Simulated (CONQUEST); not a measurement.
## A series of single points on YN

System: YN (Fm-3m, 4 atoms in the cell).
Method: Kohn-Sham DFT of a periodic cell, PBE, PseudoDojo NC PBE, no spin polarisation (CONQUEST 1.3).

The 7 runs differ only in the geometry, by an even scaling of the cell at fixed fractional positions. The structure derives from an entry of the Crystallography Open Database.

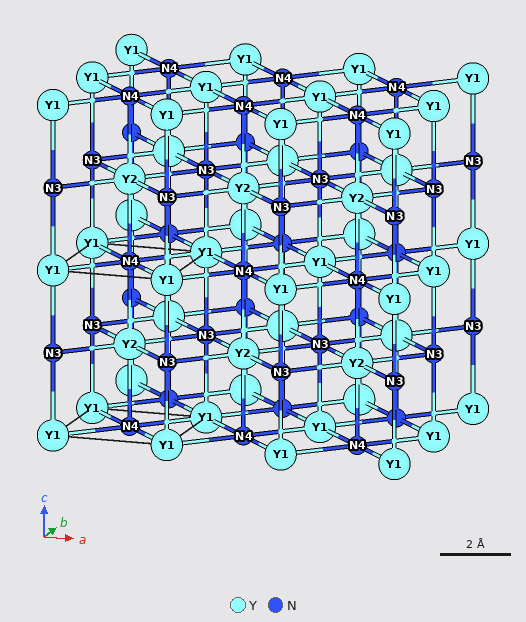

Figure 1. The structure of run 4 (ball-and-stick view of the cell of the calculation, repeated 3 × 2 × 2, seen slightly off an axis; atoms are numbered from 1 in the order of the input).

**Input of run 4**
```
IO.Title YN
IO.Coordinates coords.dat
IO.FractionalAtomicCoords T
IO.Iprint 2
IO.Iprint_init 1
General.NumberOfSpecies 2
General.PseudopotentialType hamann
AtomMove.TypeOfRun static
AtomMove.FullStress T
Grid.PointsAlongX 36
Grid.PointsAlongY 36
Grid.PointsAlongZ 60
DM.SolutionMethod diagon
Diag.MPMesh T
Diag.GammaCentred T
Diag.MPMeshX 8
Diag.MPMeshY 8
Diag.MPMeshZ 6
Diag.kT 0.00183747
minE.SCTolerance 1e-6
SC.MaxIters 100
IO.AtomChargeOutput T
%block ChemicalSpeciesLabel
1 88.910 Y
2 14.010 N
%endblock
```

Command:
```bash
Conquest
```

Lattice vectors (Å) and fractional positions of run 4:
```
   3.448560    0.000000    0.000000
   0.000000    3.448560    0.000000
   0.000000    0.000000    4.877000
Y   0.000000  0.000000  0.000000
Y   0.500000  0.500000  0.500000
N   0.000000  0.000000  0.500000
N   0.500000  0.500000  0.000000
```

Run 3 has the same physical settings and fractional positions; its lattice vectors (Å) are:
```
   3.425414    0.000000    0.000000
   0.000000    3.425414    0.000000
   0.000000    0.000000    4.844267
```

**Results, with one run withheld**

```csv
run,volume per atom (Å³),"free energy per atom, from the lowest run given (meV)",pressure (GPa),gap on the mesh (eV)
1,13.630,56.42,15.85,0.00
2,13.920,31.59,11.50,0.00
3,14.210,?,?,?
4,14.500,3.76,4.17,0.04
5,14.790,0.00,0.18,0.07
6,15.080,2.37,−2.67,0.10
7,15.370,9.08,−4.54,0.13
```

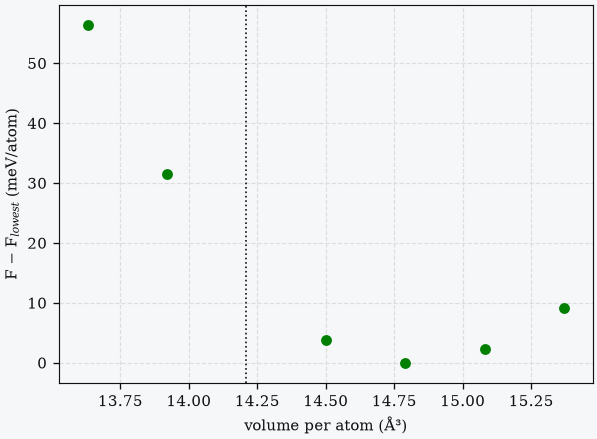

Figure 2. Free energy per atom of the runs given; the dotted line marks run 3.

What should run 3 give?

A cubic polynomial in V^(−2/3) (the Birch–Murnaghan form), fitted to the 6 runs given, misses them by at most 0.32 meV per atom. With x = V^(−2/3) − 0.16797 Å⁻², it reads F = 3.338 + 2833 x + 6.1083e+05 x² + 2.8282e+05 x³ (meV per atom). At run 3 it gives 14.14 meV per atom, and the run itself gives 14.61. The slope of the fit gives a pressure −dF/dV of 7.52 GPa there, and the run prints 7.40 GPa. The two needn't agree exactly: the fit is approximate, and the printed stress carries an error of its own. The fit has its minimum at 14.833 Å³ per atom, where V d²F/dV² gives 160 GPa: the bulk modulus at this level, since symmetry fixes the shape and the positions. The gap on the mesh lies between 0.00 eV (run 1) and 0.13 eV (run 7); run 3 has 0.00 eV. These are gaps of this functional on this mesh, which can miss the band edges; they aren't the measured gap.

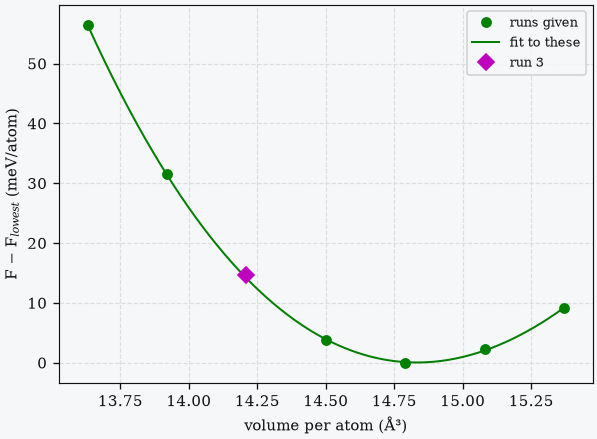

Figure 3. The fit and the withheld run.

**Some lines of the output (run 3)**
```
[...]
          DFT Total Energy                 :      -102.564525564343711 Ha
          Free Energy (E-TS)               :      -102.570372221169023 Ha
          DFT Total Energy                 :      -102.547708797419361 Ha
          Free Energy (E-TS)               :      -102.564780728805246 Ha
          DFT Total Energy                 :      -102.564673232204484 Ha
          Free Energy (E-TS)               :      -102.564761352906814 Ha
          DFT Total Energy                 :      -102.564700171526255 Ha
          Free Energy (E-TS)               :      -102.564759788656431 Ha
          DFT Total Energy                 :      -102.564704962660699 Ha
          Free Energy (E-TS)               :      -102.564759545860284 Ha
          DFT Total Energy                 :      -102.564704879619583 Ha
      | Free Energy as E-TS      =      -102.564759545860284 Ha
      |* DFT total energy        =      -102.564704879619583 Ha
    force: Average pressure:      7.40372785 GPa
```

Notes: With a small basis of atomic orbitals these values can differ much from converged plane-wave results.

Timing: 7 timed runs behind this (PBE equation of state) took 2.9 to 3 min of wall time each (median 2.9 min), on one thread of Intel Xeon 6975P-C (Granite Rapids). The hosts were shared with other jobs, which can slow a run.
